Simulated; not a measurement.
Here is a crystal structure:

```
W Se
1.0
     3.27090    0.00000    0.00000
    -1.63545    2.83268    0.00000
     0.00000    0.00000   29.18475
W Se
3 6
Cartesian
  1.6355 0.9442 14.5924
  0.0000 1.8885 7.9810
  0.0000 1.8885 21.2038
  0.0000 1.8885 16.2667
  1.6355 0.9442 9.6555
  1.6355 0.9442 22.8760
  0.0000 1.8885 12.9181
  1.6355 0.9442 6.3087
  1.6355 0.9442 19.5293
```

Characterise the structure given above.

It has the composition WSe$_{2}$. One cell contains 3 W, 6 Se, 9 atoms in all. The polyhedra are WSe6 trigonal prisms; they share edges. Each W atom is coordinated by six Se in a trigonal prismatic arrangement at 2.52 Å. Se is linked to three W in a trigonal pyramidal arrangement at 2.52 Å. Some metal-metal contacts may not be counted. The contacts within bonding distance build WSe2 layers parallel to (001).

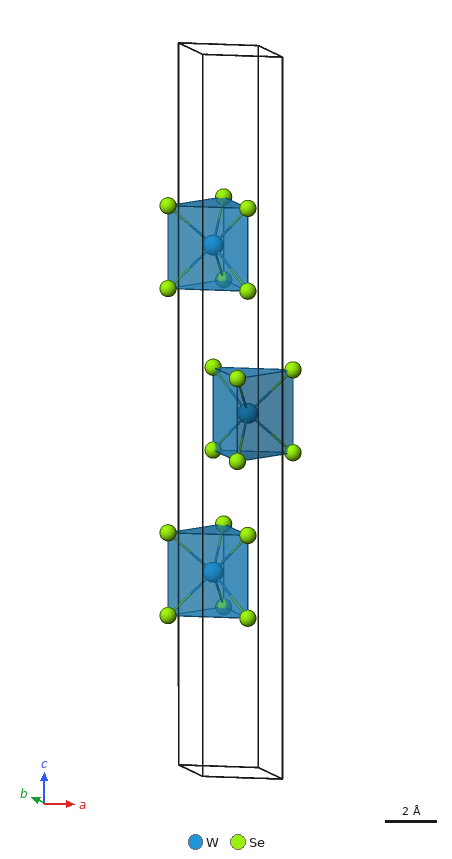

We look at a polyhedral model of the crystal slightly off an axis. The edges of the simulation cell are marked. Some neighbours outside the box are added.

The structure was taken from a structure listed in the Materials Project. Earlier steps of the study, as a rule a relaxation of our own, may have changed the cell and positions, so they can lie some per cent off the listed ones. A calculation with the program used it as input.

The run behind this (9 atoms in its input, 3 SCF iterations) took 42 s (wall time) on 2 threads of Intel Xeon Platinum 8259CL (Skylake/Cascade Lake), with a peak memory of 0.82 GiB. The command was `dft run input.yaml --threads 2 --pin off --max-ram 5120MiB --backend cpu --events-out ev --progress --plain --runs-dir out`. The host was shared, so the time is rough. The program was a development build.
